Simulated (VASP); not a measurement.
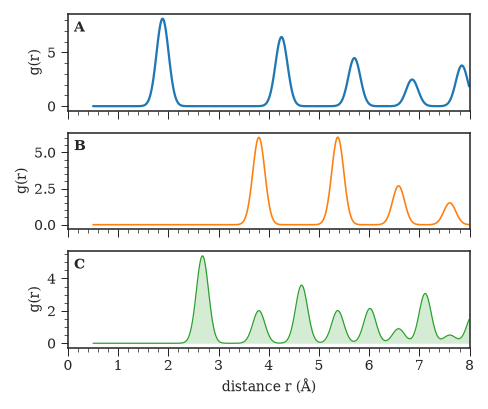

Partial pair correlation functions g(r) computed from the static structure of WO3, each distance broadened by a Gaussian of σ = 0.12 Å. It is based on a cell listed in the Materials Project, as set up for an electronic-structure calculation.

```cif
data_structure
_symmetry_space_group_name_H-M 'P 1'
_symmetry_Int_Tables_number 1
_cell_length_a 3.8062
_cell_length_b 3.8062
_cell_length_c 3.8062
_cell_angle_alpha 90.000
_cell_angle_beta 90.000
_cell_angle_gamma 90.000
_cell_volume 55.14
loop_
_atom_site_label
_atom_site_type_symbol
_atom_site_fract_x
_atom_site_fract_y
_atom_site_fract_z
_atom_site_occupancy
W1 W 0.00000 0.00000 0.00000 1
O1 O 0.50000 0.00000 0.00000 1
O2 O 0.00000 0.50000 0.00000 1
O3 O 0.00000 0.00000 0.50000 1
```

Question: Which pair of elements belongs to which panel?

Answer: panel A is W–O (first distance 1.90 Å); panel B is W–W (first distance 3.81 Å); panel C is O–O (first distance 2.69 Å).

Question: Give the first two coordination shells of each pair (distances closer than 0.12 Å counted as one shell; neighbours averaged over all atoms of the first element).

Answer:
```tsv
pair	first shell (Å)	neighbours in it	second shell (Å)	neighbours in the second
W–O	1.90	6 O per W	4.26	24
W–W	3.81	6 W per W	5.38	12
O–O	2.69	8 O per O	3.81	6
```

The PBEsol single point behind this (4 atoms in its input) took 13 s of wall time on one MPI rank of Intel Xeon Platinum 8488C (Sapphire Rapids). Command: `mpirun -np 1 vasp_std > vasp.out`. The host was shared with other jobs.
